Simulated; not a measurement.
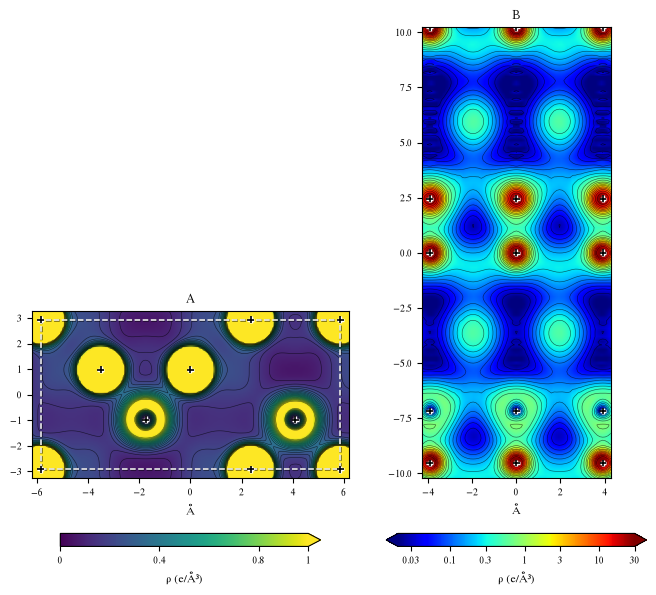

The valence pseudo-density of 2 systems, each on a plane through atoms (crosses mark nuclei in the plane).

These are results of DFT r2SCAN, scalar-relativistic, plane waves, PAW, not measurements.

System 1: Hf2S, the (110) plane of the conventional cell. Space group P6₃/mmc; a cell that goes back to a database of computed crystals (as listed there, or changed since), not necessarily the ambient phase.

```
Hf S
1.0
     3.37427    0.00000    0.00000
    -1.68714    2.92221    0.00000
     0.00000    0.00000   11.71741
Hf S
4 2
Direct
  0.66667 0.33333 0.89981
  0.33333 0.66667 0.39981
  0.66667 0.33333 0.60019
  0.33333 0.66667 0.10019
  0.00000 0.00000 0.75000
  0.00000 0.00000 0.25000
```

System 2: Ga2AsP, the (010) plane of the conventional cell. Space group P3m1; a cell that goes back to a database of computed crystals (as listed there, or changed since), not necessarily the ambient phase; not relaxed (largest force 1.3 eV/Å).

Q: Match each panel to its system.

A: Panel A is system 1, Hf2S: the plane holds Hf and S. Hf–S (2.62 Å): ρ is about 0.36 e/Å³ halfway. Panel B is system 2, Ga2AsP: the plane holds Ga, P and As. Ga–P (2.36 Å): ρ at the midpoint is about 0.53 e/Å³.

Time and hardware: of two timed runs behind this (r2SCAN single point; inputs of 6 to 12 atoms), the shorter took 16 s of wall time and the longer 43 s, on 1 to 2 threads of AMD EPYC 9R45 (Zen 5) or Intel Xeon Platinum 8488C (Sapphire Rapids). The hosts were shared with other jobs. The program was a development build.
